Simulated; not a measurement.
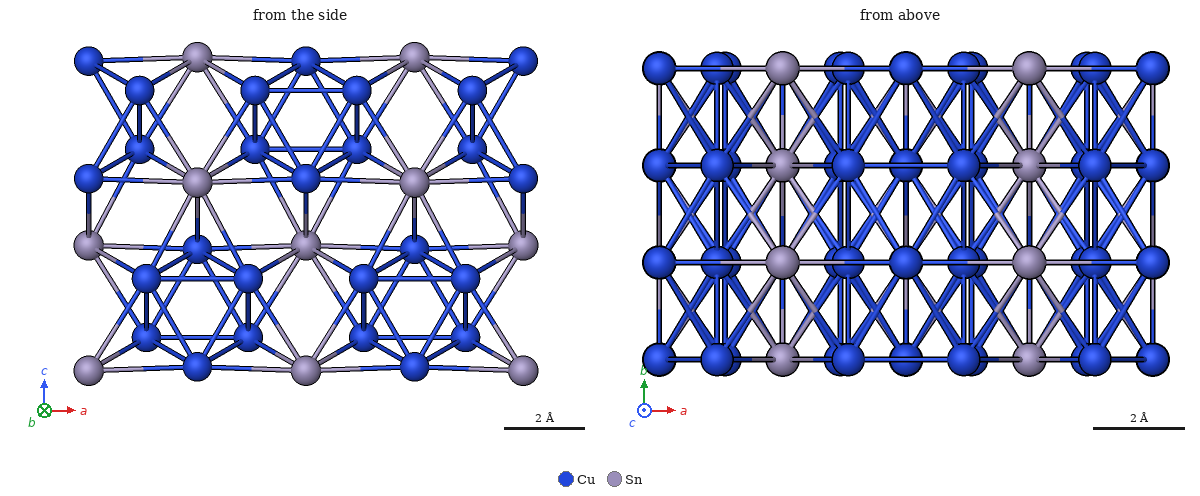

A ball-and-stick picture of a periodic slab, seen from the side and from above. The surface normal points up in side views; the vacuum is left out. 2×2 cells are drawn in the plane, with atoms at the edges repeated.

The cell holds 12 Cu, 4 Sn.

**Which species face the vacuum on either side?**

The top face ends in Cu and Sn, the bottom face in Cu and Sn. The two faces are alike.

**How far apart are the outermost atoms along the normal?**

About 8 Å from the lowest to the highest atom.

**Count the planes and say what each contains, starting at the top.**

Eight planes: CuSn / Cu / Cu / CuSn / CuSn / Cu / Cu / CuSn.

Its origin is a structure listed in the Materials Project. The crystal was then opened or pressed together across a cut. The program was used for an electronic-structure calculation on it.

At this level of theory the run's own cell isn't at rest (forces up to 0.6 eV/Å), so its distances can differ from those at equilibrium, the more so the softer the solid.

The PBEsol single point behind this (16 atoms in its input) took 3.3 min (wall time) on 2 threads of Arm Neoverse V2, with a peak memory of 2.5 GiB. The host was shared, so the time is rough. The program was a development build.
